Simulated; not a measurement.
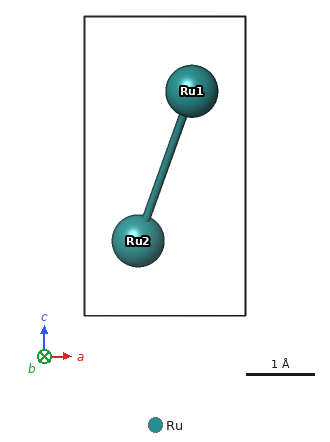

The structure as given in the input (ball-and-stick view of the cell of the calculation, along the b axis; atoms are numbered from 1 in the order of the input). An atom can appear more than once, as a periodic image. Near neighbours in the periodic cell (some may lie outside the picture): Ru has 12 Ru at 2.73 to 2.76 Å.

## From Ru to Rh

System: Ru (P6₃/mmc, 2 atoms in the cell).
Method of run 1: DFT r2SCAN, scalar-relativistic, plane waves, PAW, no spin polarisation.
System of run 2: Rh (2 atoms in the cell).

On run 1: The structure was made by swapping elements on the sites of another compound; it need not be a known phase. On run 2: The structure derives from a Materials Project entry. Text and figures count atoms from 1; the logs count them from 0 in places.

## Input, run 1
```yaml
crystal:
  lattice:
    - [2.7553266055, 0.0, 0.0]
    - [-1.3776633027, 2.3861828361, 0.0]
    - [0.0, 0.0, 4.4317463204]
  atoms:
    - { symbol: Ru, position: [0.6666666667, 0.3333333333, 0.75] }
    - { symbol: Ru, position: [0.3333333333, 0.6666666667, 0.25] }
basis:
  ecutwfc: 500
kpoints:
  mp_grid: { grid: [6, 6, 4] }
hamiltonian:
  xc: r2scan
scf:
  occupations: { method: gaussian, width: 0.1 }
output:
  forces: true
  stress: true
  eigenvalues: true
```

Launched with:
```bash
dft run input.yaml --threads 1 --pin off --max-ram 2560MiB --backend cpu --events-out ev --progress --plain --runs-dir out
```

Hardware: 1 thread of Intel Xeon @ 2.50GHz (Skylake/Cascade Lake), 189 GiB of memory available, shared host.

## Output, shortened to warnings, some set-up lines, iterations and results (run 1)
```
Basis set: ecut = 500 eV, 713 PW (Γ), exchange–correlation on 96×96×144 points (64 copies of the dense FFT grid, shifted against one another)
Symmetry: 24 space group operations
k-points: 21 of 144
Initial density: superposition of atomic densities (neutral atoms: chi_scale 0, normalization atom), corrected by the library's trained network
[...]
SCF iter   1: F=—  HF=-11781.148583 eV  |F-HF|=—  |Δ(HF+E_count)|=         —  Δρ=1.07e-2  dr2=9.54e-3  dr2_τ=1.52e-2  ethr=1.77e-3  ⟨swp⟩=4.9  Hψ=1686  notcnv=0
SCF iter   2: F=—  HF=-11781.172322 eV  |F-HF|=—  |Δ(HF+E_count)|=   2.37e-2  Δρ=6.19e-3  dr2=2.84e-3  dr2_τ=2.04e-4  ethr=2.98e-5  ⟨swp⟩=2.0  Hψ=965  notcnv=0
SCF iter   3: F=—  HF=-11781.175462 eV  |F-HF|=—  |Δ(HF+E_count)|=   3.14e-3  Δρ=8.45e-4  dr2=1.34e-4  dr2_τ=2.82e-5  ethr=8.88e-6  ⟨swp⟩=2.0  Hψ=586  notcnv=0
SCF iter   4: F=—  HF=-11781.175564 eV  |F-HF|=—  |Δ(HF+E_count)|=   1.03e-4  Δρ=2.90e-4  dr2=1.33e-5  dr2_τ=2.58e-6  ethr=4.20e-7  ⟨swp⟩=2.0  Hψ=753  notcnv=0
SCF iter   5: F=—  HF=-11781.175601 eV  |F-HF|=—  |Δ(HF+E_count)|=   3.63e-5  Δρ=7.83e-5  dr2=1.03e-6  dr2_τ=1.61e-7  ethr=4.15e-8  ⟨swp⟩=2.0  Hψ=756  notcnv=0
SCF iter   6: F=—  HF=-11781.175603 eV  |F-HF|=—  |Δ(HF+E_count)|=   1.91e-6  Δρ=2.26e-5  dr2=1.01e-7  dr2_τ=6.80e-9  ethr=3.21e-9  ⟨swp⟩=2.1  Hψ=606  notcnv=0
SCF iter   7: F=-11781.175603 eV  HF=-11781.175603 eV  |F-HF|=6.28e-9  |Δ(HF+E_count)|=   7.87e-8  Δρ=4.14e-6  dr2=3.22e-9  dr2_τ=2.17e-10  ethr=3.13e-10  ⟨swp⟩=5.2  Hψ=1585  …
SCF 1 converged in 7 iterations: F = -11781.175603 eV  dr2 = 3.22e-9
SCF converged after 7 iterations
Free energy (F): -11781.175603 eV
Harris-Foulkes:  -11781.175603 eV  (|F-HF|=6.28e-9)
Internal energy: -11781.159009 eV  (E = F + TS)
E sigma→0 (E₀):  -11781.167306 eV
Entropy (-TS):   -0.016594 eV (-8.297 meV/atom)
Fermi energy:    21.644192 eV
--- Per-component energies (eV) ---
  E_band       = -194.341171
  E_kinetic    = 1022.436169
  E_local      = -2658.623668  (includes V_loc(G=0)·N_el)
  E_nonlocal   = 685.434631
  E_hartree    = 852.876605
  E_xc         = -366.229751
  E_vxc        = -530.478303  (∫ρ·V_xc dr)
  E_paw        = -6957.397915  (= ΣΔE_a)
  E_vpaw       = -456.260738  (= ΣTr[D̂ρ^β])
  E_aug_tail   = 0.000192  (compensation charges beyond the density's cutoff)
  E_vtau       = 37.395912  (kinetic-family band-sum trace: ∫τ·v_τ [+ j·A + Jᵃ·Aᵃ] dr)
  E_ewald      = -4359.033360
  E_core_change = -0.621911  (= ΣΔE_core)
  E_smearing   = -0.016594  (= −TS)
  E_closure    = -0.000000  (closes the sum)
  Σ components = -11781.175603   (vs F -11781.175603, Δ=0.00e0)
--- Forces (eV/Å), atoms counted from 1 ---
  atom   1  Ru     0.00000000    -0.00000000     0.00000000
  atom   2  Ru    -0.00000000     0.00000000    -0.00000000
  max |Σ_I F_I| component: 0.00e0 eV/Å
--- Stress (GPa, compression-positive) ---
      -16.777118       0.000000      -0.000000
        0.000000     -16.777118       0.000000
       -0.000000       0.000000     -29.080540
  P = ⅓ Tr σ = -20.8783 GPa (-208.783 kbar)
```

For run 2 the input was changed thus:
```diff
-    - [2.7553266055, 0.0, 0.0]
-    - [-1.3776633027, 2.3861828361, 0.0]
-    - [0.0, 0.0, 4.4317463204]
+    - [2.7309790422, 0.0, 0.0]
+    - [-1.3654895211, 2.3650972278, 0.0]
+    - [0.0, 0.0, 4.428489]
-    - { symbol: Ru, position: [0.6666666667, 0.3333333333, 0.75] }
-    - { symbol: Ru, position: [0.3333333333, 0.6666666667, 0.25] }
+    - { symbol: Rh, position: [0.66666667, 0.33333333, 0.75] }
+    - { symbol: Rh, position: [0.33333333, 0.66666667, 0.25] }
```

How does run 2 compare with run 1?

The total energies belong to different systems, so their difference says nothing on which is more stable or more accurate. The pressure goes from −20.88 to −9.60 GPa. The volume per atom goes from 14.57 to 14.30 Å³. The number of SCF iterations is the same.

## Output, shortened to warnings, some set-up lines, iterations and results (run 2)
```
Basis set: ecut = 500 eV, 713 PW (Γ), exchange–correlation on 80×80×144 points (64 copies of the dense FFT grid, shifted against one another)
Symmetry: 24 space group operations
k-points: 21 of 144
Initial density: superposition of atomic densities (neutral atoms: chi_scale 0, normalization atom), corrected by the library's trained network
[...]
SCF iter   1: F=—  HF=-12830.376038 eV  |F-HF|=—  |Δ(HF+E_count)|=         —  Δρ=1.66e-2  dr2=1.78e-2  dr2_τ=1.11e-2  ethr=1.77e-3  ⟨swp⟩=4.9  Hψ=1782  notcnv=0
SCF iter   2: F=—  HF=-12830.395358 eV  |F-HF|=—  |Δ(HF+E_count)|=   1.93e-2  Δρ=9.37e-3  dr2=6.71e-3  dr2_τ=6.05e-4  ethr=5.24e-5  ⟨swp⟩=2.0  Hψ=840  notcnv=0  defer=1
SCF iter   3: F=—  HF=-12830.397295 eV  |F-HF|=—  |Δ(HF+E_count)|=   1.94e-3  Δρ=1.89e-3  dr2=8.04e-4  dr2_τ=1.08e-4  ethr=1.97e-5  ⟨swp⟩=2.0  Hψ=631  notcnv=0  defer=1
SCF iter   4: F=—  HF=-12830.397170 eV  |F-HF|=—  |Δ(HF+E_count)|=   1.25e-4  Δρ=6.28e-4  dr2=5.20e-5  dr2_τ=1.32e-5  ethr=2.37e-6  ⟨swp⟩=2.1  Hψ=708  notcnv=0  defer=1
SCF iter   5: F=—  HF=-12830.397202 eV  |F-HF|=—  |Δ(HF+E_count)|=   3.18e-5  Δρ=1.93e-4  dr2=3.15e-6  dr2_τ=3.84e-7  ethr=1.53e-7  ⟨swp⟩=2.5  Hψ=774  notcnv=0  defer=1
SCF iter   6: F=—  HF=-12830.397210 eV  |F-HF|=—  |Δ(HF+E_count)|=   8.50e-6  Δρ=3.37e-5  dr2=1.19e-7  dr2_τ=2.01e-8  ethr=9.27e-9  ⟨swp⟩=2.2  Hψ=718  notcnv=0  defer=1
SCF iter   7: F=-12830.397210 eV  HF=-12830.397210 eV  |F-HF|=4.37e-8  |Δ(HF+E_count)|=   2.36e-7  Δρ=7.50e-6  dr2=1.04e-8  dr2_τ=5.50e-10  ethr=2.94e-10  ⟨swp⟩=5.6  Hψ=1771  …
SCF 1 converged in 7 iterations: F = -12830.397210 eV  dr2 = 1.04e-8
SCF converged after 7 iterations
Free energy (F): -12830.397210 eV
Harris-Foulkes:  -12830.397210 eV  (|F-HF|=4.37e-8)
Internal energy: -12830.384580 eV  (E = F + TS)
E sigma→0 (E₀):  -12830.390895 eV
Entropy (-TS):   -0.012630 eV (-6.315 meV/atom)
Fermi energy:    21.075265 eV
--- Per-component energies (eV) ---
  E_band       = -237.153034
  E_kinetic    = 1143.763123
  E_local      = -3225.729595  (includes V_loc(G=0)·N_el)
  E_nonlocal   = 710.969276
  E_hartree    = 1133.714415
  E_xc         = -432.492088
  E_vxc        = -626.617911  (∫ρ·V_xc dr)
  E_paw        = -7208.372070  (= ΣΔE_a)
  E_vpaw       = -549.407171  (= ΣTr[D̂ρ^β])
  E_aug_tail   = 0.001376  (compensation charges beyond the density's cutoff)
  E_vtau       = 42.438208  (kinetic-family band-sum trace: ∫τ·v_τ [+ j·A + Jᵃ·Aᵃ] dr)
  E_ewald      = -4951.499097
  E_core_change = -0.739919  (= ΣΔE_core)
  E_smearing   = -0.012630  (= −TS)
  E_closure    = 0.000000  (closes the sum)
  Σ components = -12830.397210   (vs F -12830.397210, Δ=0.00e0)
--- Forces (eV/Å), atoms counted from 1 ---
  atom   1  Rh     0.00000000     0.00000000    -0.00000000
  atom   2  Rh     0.00000000    -0.00000000     0.00000000
  max |Σ_I F_I| component: 0.00e0 eV/Å
--- Stress (GPa, compression-positive) ---
       -7.700059       0.000000      -0.000000
        0.000000      -7.700059      -0.000000
       -0.000000      -0.000000     -13.394693
  P = ⅓ Tr σ = -9.5983 GPa (-95.983 kbar)
```

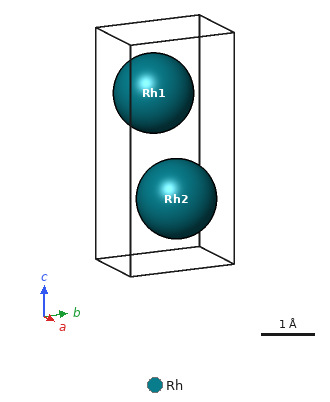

The input structure of run 2 (spheres-only view of the cell of the calculation, seen slightly off an axis; atoms are numbered from 1 in the order of the input). An atom can appear more than once, as a periodic image.

## The two runs side by side

| quantity | run 1 | run 2 |
| --- | --- | --- |
| outcome | converged | converged |
| free energy per atom (eV) | −5890.5878 | −6415.1986 |
| energy per atom, smearing taken to zero (eV) | −5890.5837 | −6415.1954 |
| gap on the mesh (eV) | 0.00 | 0.00 |
| pressure (GPa) | −20.88 | −9.60 |
| volume per atom (Å³) | 14.57 | 14.30 |
| largest force (eV/Å) | 0.000 | 0.000 |
| SCF iterations | 7 | 7 |
| irreducible k-points | 21 | 21 |
| plane waves at Γ | 713 | 713 |
| wall time (shared host) | 4 s | 4.1 s |

For run 1: The cell is under a tension of 21 GPa at this level, so it is not at its volume of zero pressure. For run 2: The cell is under a tension of 9.6 GPa at this level, so it is not at its volume of zero pressure.
